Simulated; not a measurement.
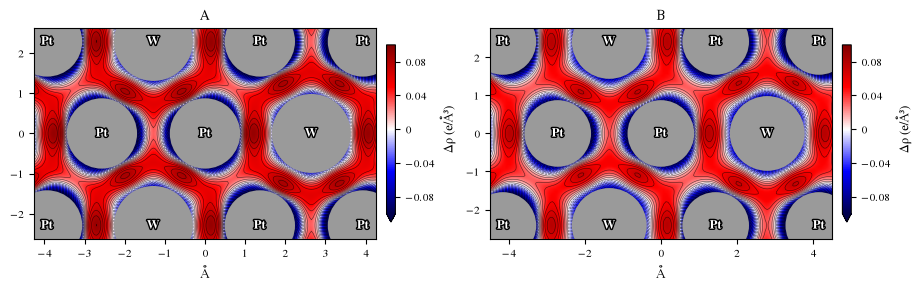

Pt2W: deformation density on the (11̄0) plane of the conventional cell at two volumes, with the same fractional coordinates and one colour scale. Grey discs cover the cores.

Space group Immm. The cell comes from a database of computed structures, not from a measurement.

The calculation used an electronic-structure code, DFT PBE, scalar-relativistic, plane waves, PAW.

Q: How do the two volumes compare, and how does the bonding charge respond?

A: B is the larger cell: A has 85 % of the volume of B.
From B to A, Pt–Pt goes from 2.71 to 2.57 Å, and Δρ at its midpoint from +0.034 to +0.032 e/Å³.
From B to A, Pt–W goes from 2.77 to 2.63 Å, and Δρ at its midpoint from +0.06 to +0.07 e/Å³.
The pressure is 5 GPa in B and 81 GPa in A.
The rearranged charge is 0.33 e an atom in B and 0.32 e in A.
The scaled cell isn't relaxed: forces reach 0.5 eV/Å.

Run times: 62 s (base cell) and 63 s (scaled cell), on 1 thread of Arm Neoverse V1, on a shared host.
